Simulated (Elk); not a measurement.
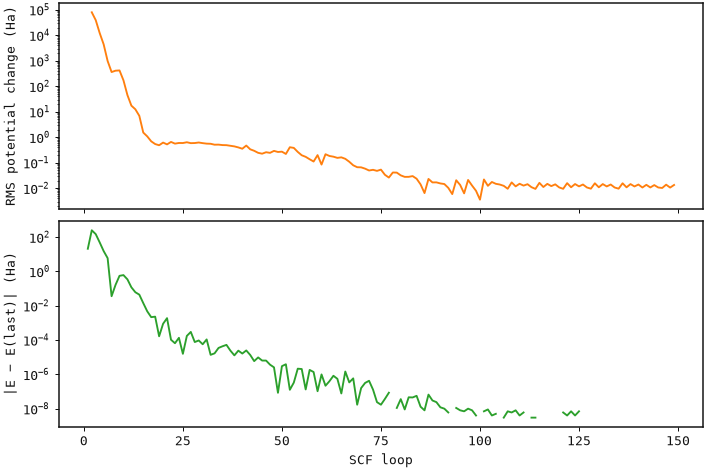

Plot: SCF loops of a calculation: RMS potential change, distance of the total energy from its last value. TlF (I4/mmm, 2 atoms in the cell); DFT, TB-mBJ exchange potential with LDA correlation, all-electron APW+lo, Dirac cores, scalar-relativistic bands in Elk; R·Gmax 8, smearing of 0.014 eV, 9×9×9 k-mesh. Energy differences below 3 × 10⁻⁹ Ha aren't drawn. The target for the potential change is 10⁻⁶ Ha, and the program also tests an averaged energy change.

It did not converge: it stopped after 150 loops. The potential change stalls around 0.01 from about step 84 on. The potential change starts near 8 × 10⁴ and ends near 0.01 Ha.

Time and hardware: the Elk run behind this (2 atoms in its input) lasted 18 min of wall time on one thread (processor not recorded).
